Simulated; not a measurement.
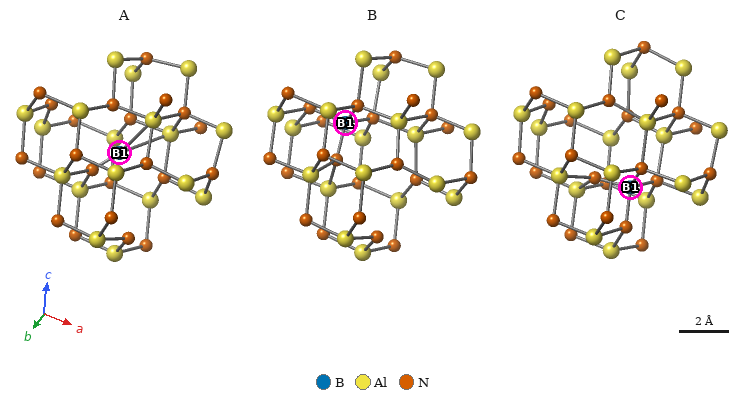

3 geometries from a converged minimum-energy path of a defect cell of composition Al$_{14}$BN$_{16}$ (31 atoms in the cell), shuffled. A ball-and-stick model of the atoms within 4.6 Å of the middle of the path, seen from a free direction. The moving atom is ringed, with any periodic copies. Bonds to atoms that aren't drawn are left out.

Theory: DFT PBE, scalar-relativistic, plane waves, PAW. Run with plane-wave cutoff 420 eV; k-point mesh 2 × 2 × 2; Gaussian smearing 0.02 eV; spin collinear; 3 movable images; climbing image.

One of them is the converged climbing image. Which?

A. In order along the path, whose images run from 0 to 4: C (image 0, 0.00 eV), A (image 2, +4.40 eV), B (image 4, 0.00 eV). The B atom travels furthest, 3.22 Å from end to end, along [−1 0 1], on a path that bends up to 0.22 Å away from the straight line. At the highest image its nearest neighbour (N) is 1.35 Å away, against 1.59 Å at the start, and the surrounding atoms stand up to 0.27 Å off the mean of their end positions. Breaking: 3 B–N (1.68 → 3.82–5.07 Å). Forming: 3 B–N (3.82–5.07 → 1.68 Å).

Limits of the set-up: the periodic images lie only 7.6 Å apart, so the values are limited by the cell's size.

The run took 6.4 min on 4 threads of Arm Neoverse V1, with other jobs on the host, peak memory 2 GiB.
